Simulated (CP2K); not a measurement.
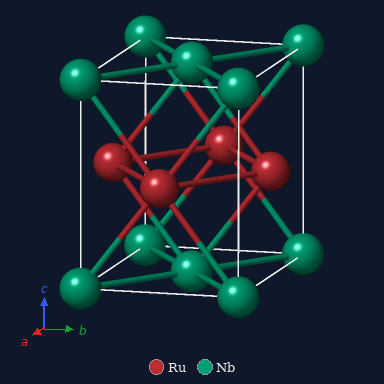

System: NbRu, space group C2/m (No. 12). The picture shows the conventional cell.

The given structure:
```yaml
crystal:
  lattice:
    - [2.84677, 0.00000, 0.00000]
    - [0.96381, 2.67865, 0.00000]
    - [-0.01185, -0.00833, 4.23709]
  atoms:
    - { symbol: Ru, position: [0.50000, 0.50000, 0.50000] }
    - { symbol: Nb, position: [0.00000, 0.00000, 0.00000] }
```

Calculation (CP2K 2026.2): DFT in Gaussian orbitals with a plane-wave density, no spin polarisation; energies at scaled volumes of the given cell, shape and fractions fixed, counted from the fit's minimum, third-order Birch-Murnaghan fit. Level: PBEsol.

k mesh 10×10×6; occupations Fermi–Dirac; smearing width 0.05 eV; potentials GTH PBE with UZH TZVP basis; density cutoff 6123 eV; program settings ngrids 4, basis sets Ru TZVP-MOLOPT-PBE-GTH-q16, basis sets Nb TZVP-MOLOPT-PBE-GTH-q13, cutoff ry 450 Ry, rel cutoff ry 60 Ry.

Describe the result: the energy and pressure against volume. The volume takes the values 15.19, 15.51, 15.83, 16.16, 16.48, 16.80, 17.12 Å³/atom.

A third-order Birch–Murnaghan fit gives V0 = 15.61 Å³/atom, B0 = 249 GPa and B′ = 4.4. The energy is 9.52 meV/atom at volume 15.19 Å³/atom and 96.08 meV/atom at 17.12 Å³/atom; the lowest computed point is at volume 15.51 Å³/atom (0.54 meV/atom). The pressure falls from 7.32 GPa at volume 15.19 Å³/atom to −18.73 GPa at 17.12 Å³/atom, and changes sign near 15.62 Å³/atom.

| volume (Å³/atom) | energy (meV/atom) | pressure (GPa) |
| --- | --- | --- |
| 15.19 | 9.52 | 7.32 |
| 15.51 | 0.54 | 1.68 |
| 15.83 | 2.33 | −3.36 |
| 16.16 | 13.75 | −7.87 |
| 16.48 | 33.77 | −11.91 |
| 16.80 | 61.49 | −15.51 |
| 17.12 | 96.08 | −18.73 |

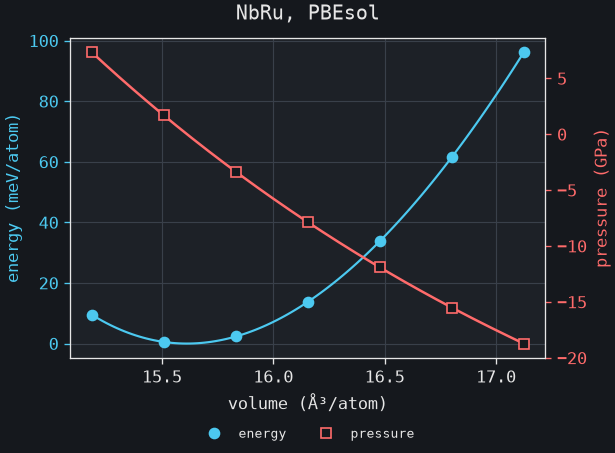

Limits of the calculation: the atomic fractions, and in a volume scan the shape, are frozen while scaling, which makes layered, chain and framework solids too stiff.

Timing: the PBEsol equation of state behind this (2 atoms in its input) took 15 min of wall time on one thread of Arm Neoverse V2. The host was shared with other jobs, which can slow a run.
